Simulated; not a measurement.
# What a change does: single-point calculation on Ti

System: Ti (6 atoms in the cell).
Method of run A: DFT PBE, scalar-relativistic, plane waves, PAW, no spin polarisation.

The structure derives from a Materials Project entry. Text and figures count atoms from 1; the logs count them from 0 in places.

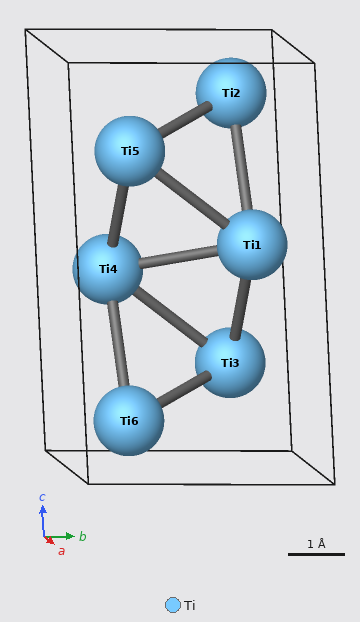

**Figure 1.** The structure (ball-and-stick view of the reduced cell, seen slightly off an axis; atoms are numbered from 1 in the order of the input). An atom can appear more than once, as a periodic image. Near neighbours in the periodic cell (some may lie outside the picture): Ti has 12 Ti at 2.79 to 2.98 Å.

**Input file, run A**
```yaml
crystal:
  lattice:
    - [5.4700934673, -2.767e-07, 0.0017735915]
    - [-2.7350471487, 8.2051403712, 0.0016736323]
    - [-1.6113502744, 1.0528961385, 2.2769317805]
  atoms:
    - { symbol: Ti, position: [0.2505882679, 0.4490173309, 0.5733084563] }
    - { symbol: Ti, position: [0.2505882679, 0.1156839976, 0.5733084563] }
    - { symbol: Ti, position: [0.2505882679, 0.7823506642, 0.5733084563] }
    - { symbol: Ti, position: [0.7494117321, 0.5509826691, 0.4266915437] }
    - { symbol: Ti, position: [0.7494117321, 0.2176493358, 0.4266915437] }
    - { symbol: Ti, position: [0.7494117321, 0.8843160024, 0.4266915437] }
basis:
  ecutwfc: 420
kpoints:
  mp_grid: { grid: [7, 5, 15] }
hamiltonian:
  xc: pbe
scf:
  occupations: { method: gaussian, width: 0.1 }
output:
  forces: true
  stress: true
  eigenvalues: true
```

Command:
```bash
dft run input.yaml --threads 8 --pin off --max-ram 28672MiB --backend cpu --events-out ev --progress --plain --runs-dir out
```

Hardware: 8 threads of Intel Xeon (Sapphire Rapids), 64 GiB of memory available, shared host.

**Output, shortened to warnings, some set-up lines, iterations and results (run A)**
```
Basis set: ecut = 420 eV, 1993 PW (Γ), exchange–correlation on 80×120×40 points (8 copies of the dense FFT grid, shifted against one another)
Symmetry: 6 space group operations
k-points: 263 of 525
Initial density: superposition of atomic densities (neutral atoms: chi_scale 0, normalization atom), corrected by the library's trained network
[...]
SCF iter   1: F=—  HF=-14997.926650 eV  |F-HF|=—  |Δ(HF+E_count)|=         —  Δρ=4.71e-3  dr2=9.56e-3  ethr=1.77e-3  ⟨swp⟩=6.3  Hψ=45310  notcnv=0
SCF iter   2: F=—  HF=-14997.925613 eV  |F-HF|=—  |Δ(HF+E_count)|=   1.04e-3  Δρ=2.61e-3  dr2=3.64e-3  ethr=1.33e-5  ⟨swp⟩=2.0  Hψ=15176  notcnv=0
SCF iter   3: F=—  HF=-14997.925914 eV  |F-HF|=—  |Δ(HF+E_count)|=   3.01e-4  Δρ=5.14e-4  dr2=1.43e-4  ethr=5.05e-6  ⟨swp⟩=3.0  Hψ=22705  notcnv=0
SCF iter   4: F=—  HF=-14997.925905 eV  |F-HF|=—  |Δ(HF+E_count)|=   8.91e-6  Δρ=1.67e-4  dr2=2.05e-5  ethr=1.99e-7  ⟨swp⟩=2.0  Hψ=19165  notcnv=0
SCF iter   5: F=—  HF=-14997.925905 eV  |F-HF|=—  |Δ(HF+E_count)|=   5.77e-7  Δρ=4.98e-5  dr2=2.13e-6  ethr=2.85e-8  ⟨swp⟩=2.1  Hψ=14318  notcnv=0
SCF iter   6: F=-14997.925905 eV  HF=-14997.925905 eV  |F-HF|=2.43e-8  |Δ(HF+E_count)|=   7.49e-8  Δρ=8.64e-6  dr2=7.47e-8  ethr=1.39e-10  ⟨swp⟩=5.9  Hψ=40971  notcnv=0
SCF 1 converged in 6 iterations: F = -14997.925905 eV  dr2 = 7.47e-8
SCF converged after 6 iterations
Free energy (F): -14997.925905 eV
Harris-Foulkes:  -14997.925905 eV  (|F-HF|=2.43e-8)
Internal energy: -14997.892476 eV  (E = F + TS)
E sigma→0 (E₀):  -14997.909191 eV
Entropy (-TS):   -0.033428 eV (-5.571 meV/atom)
Fermi energy:    13.672447 eV
--- Per-component energies (eV) ---
  E_band       = -921.005996
  E_kinetic    = 1637.555392
  E_local      = -4816.698802  (includes V_loc(G=0)·N_el)
  E_nonlocal   = 48.684971
  E_hartree    = 1984.283033
  E_xc         = -585.846171
  E_vxc        = -733.038563  (∫ρ·V_xc dr)
  E_paw        = -6285.979913  (= ΣΔE_a)
  E_vpaw       = -1026.089291  (= ΣTr[D̂ρ^β])
  E_aug_tail   = 0.000718  (compensation charges beyond the density's cutoff)
  E_ewald      = -6979.891704
  E_smearing   = -0.033428  (= −TS)
  E_closure    = 0.000000  (closes the sum)
  Σ components = -14997.925905   (vs F -14997.925905, Δ=0.00e0)
--- Forces (eV/Å), atoms counted from 1 ---
  atom   1  Ti    -0.00052577    -0.00104822    -0.00010711
  atom   2  Ti    -0.00052577    -0.00104822    -0.00010711
  atom   3  Ti    -0.00052577    -0.00104822    -0.00010711
  atom   4  Ti     0.00052577     0.00104822     0.00010711
  atom   5  Ti     0.00052577     0.00104822     0.00010711
  atom   6  Ti     0.00052577     0.00104822     0.00010711
  max |Σ_I F_I| component: 4.34e-19 eV/Å
--- Stress (GPa, compression-positive) ---
        2.176029       2.061034      -0.008399
        2.061034       4.883417       0.009913
       -0.008399       0.009913       0.005568
  P = ⅓ Tr σ = 2.3550 GPa (23.550 kbar)
```

For run B the input was changed thus:
```diff
+  max_iter: 100
+magnetization:
+  spin_polarized: true
+  initial_magnetization: 1
```

Predict how the results change.

The energy is the same within 0.01 meV per atom. With spin allowed, the absolute moment of the cell comes to 0.00 μB. The SCF takes 9 iterations against 6. On the same kind of shared host run B took about 3.4 times as long. The two runs start from different initial densities, which also moves the count.

**Output, shortened to warnings, some set-up lines, iterations and results (run B)**
```
WARN: the starting moments were not kept: the SCF closed with an absolute magnetisation of 9.2e-6 μB, where they sum to 1 μB in size (6 sites). That is at most 0.1 of that sum. Measured as dr2_m measures the in/out step, that magnetisation stands 3.7e-12 eV from none, at or under the dr2_threshold of 1.0e-7 eV: it is no larger than a step whose dr2_m would equal this threshold. The system may …
Basis set: ecut = 420 eV, 1993 PW (Γ), exchange–correlation on 80×120×40 points (8 copies of the dense FFT grid, shifted against one another)
Symmetry: 6 space group operations
k-points: 263 of 525
Initial density: superposition of atomic densities (chi_scale 0.1, normalization cell)
[...]
SCF iter   1: F=—  HF=-14999.776667 eV  |F-HF|=—  |Δ(HF+E_count)|=         —  Δρ=3.14e-2 (↑3.14e-2 ↓2.67e-2)  dr2=3.67e0  dr2_m=6.42e-3  M=1.000 μB ∫|m|=1.000 μB  β_m=0.30  …
SCF iter   2: F=—  HF=-14998.296161 eV  |F-HF|=—  |Δ(HF+E_count)|=         —  Δρ=2.43e-2 (↑2.43e-2 ↓1.40e-2)  dr2=1.50e0  dr2_m=5.50e-2  M=0.132 μB ∫|m|=0.133 μB  β_m=0.30  …
SCF iter   3: F=—  HF=-14997.828111 eV  |F-HF|=—  |Δ(HF+E_count)|=   4.68e-1  Δρ=1.59e-2 (↑1.59e-2 ↓9.55e-3)  dr2=6.24e-1  dr2_m=2.86e-2  M=0.110 μB ∫|m|=0.111 μB  β_m=0.56  …
SCF iter   4: F=—  HF=-14997.854520 eV  |F-HF|=—  |Δ(HF+E_count)|=   2.64e-2  Δρ=3.28e-3 (↑2.67e-3 ↓3.28e-3)  dr2=1.82e-2  dr2_m=1.43e-3  M=0.038 μB ∫|m|=0.039 μB  β_m=0.76  …
SCF iter   5: F=—  HF=-14997.925941 eV  |F-HF|=—  |Δ(HF+E_count)|=   7.14e-2  Δρ=5.47e-4 (↑4.72e-4 ↓5.47e-4)  dr2=8.86e-4  dr2_m=1.91e-5  M=0.007 μB ∫|m|=0.008 μB  β_m=0.88  …
SCF iter   6: F=—  HF=-14997.925891 eV  |F-HF|=—  |Δ(HF+E_count)|=   5.04e-5  Δρ=9.97e-5 (↑8.97e-5 ↓9.97e-5)  dr2=4.25e-5  dr2_m=3.16e-7  M=0.001 μB ∫|m|=0.001 μB  β_m=0.94  …
SCF iter   7: F=—  HF=-14997.925904 eV  |F-HF|=—  |Δ(HF+E_count)|=   1.33e-5  Δρ=3.96e-5 (↑3.56e-5 ↓3.96e-5)  dr2=4.59e-6  dr2_m=1.41e-8  M=0.000 μB ∫|m|=0.000 μB  β_m=0.97  …
SCF iter   8: F=—  HF=-14997.925905 eV  |F-HF|=—  |Δ(HF+E_count)|=   1.05e-6  Δρ=5.21e-6 (↑5.21e-6 ↓4.64e-6)  dr2=9.76e-8  dr2_m=4.23e-10  M=0.000 μB ∫|m|=0.000 μB  β_m=0.98  …
SCF iter   9: F=-14997.925905 eV  HF=-14997.925905 eV  |F-HF|=4.27e-9  |Δ(HF+E_count)|=   3.00e-9  Δρ=1.36e-6 (↑1.36e-6 ↓1.35e-6)  dr2=6.79e-9  dr2_m=8.65e-12  M=0.000 μB …
SCF 1 converged in 9 iterations: F = -14997.925905 eV  dr2 = 6.79e-9
the search or the solves at the SCF's close seem to have found levels that the self-consistency loop had missed (the run counts 1). By its estimate they hold under 1e-12 electrons; where the run keeps them, the occupations were computed again with them
WARN: the starting moments were not kept: the SCF closed with an absolute magnetisation of 9.2e-6 μB, where they sum to 1 μB in size (6 sites). That is at most 0.1 of that sum. Measured as dr2_m measures the in/out step, that magnetisation stands 3.7e-12 eV from none, at or under the dr2_threshold …
SCF converged after 9 iterations
Magnetization: 0.0000 μB (36.0000 up, 36.0000 down)
Absolute magnetization: 0.0000 μB (∫|ρ↑−ρ↓|, with the PAW one-centre terms)
Spin contamination: 0.0000 ħ² per cell (⟨S²⟩ above its minimum at these occupations)
Per-site moments (μB) at R_I (Å): [(2.1213445161106043e-7, 1.1513651959332973), (2.1213445156228803e-7, 1.1513651959332973), (2.1213445157962203e-7, 1.151365195933297), (2.121344513766565e-7, 1.1513651959332973), (2.121344517205404e-7, 1.1513651959332973), (2.1213445136632092e-7, 1.151365195933297)]
Free energy (F): -14997.925905 eV
Harris-Foulkes:  -14997.925905 eV  (|F-HF|=4.27e-9)
Internal energy: -14997.892476 eV  (E = F + TS)
E sigma→0 (E₀):  -14997.909191 eV
[...]
```

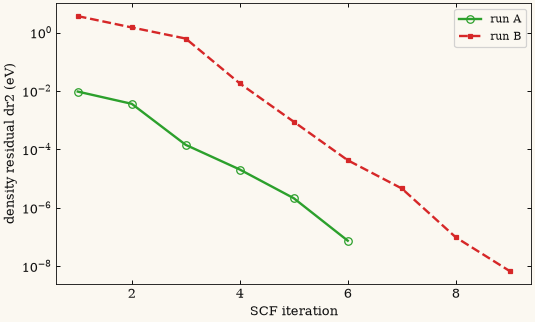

**Figure 2.** Convergence of the two runs: density residual dr2 against the SCF iteration. Run A takes 6 iterations in all, and run B takes 9.

**The two runs side by side**

| quantity | run A | run B |
| --- | --- | --- |
| outcome | converged | converged |
| free energy per atom (eV) | −2499.6543 | −2499.6543 |
| energy per atom, smearing taken to zero (eV) | −2499.6515 | −2499.6515 |
| gap on the mesh (eV) | 0.00 | 0.00 |
| pressure (GPa) | 2.36 | 2.35 |
| largest force (eV/Å) | 0.001 | 0.001 |
| SCF iterations | 6 | 9 |
| irreducible k-points | 263 | 263 |
| plane waves at Γ | 1993 | 1993 |
| net moment of the cell (μB) | – | 0.00 |
| absolute moment of the cell (μB) | – | 0.00 |
| wall time (shared host) | 6.5 s | 22 s |

For run B: This input holds a deliberate fault: a spin that needn't suit the system (`magnetization`). It hardly changed the energy here: the run converged to that of the sound run within 1 meV per atom. Warnings: starting moments were lost or changed.
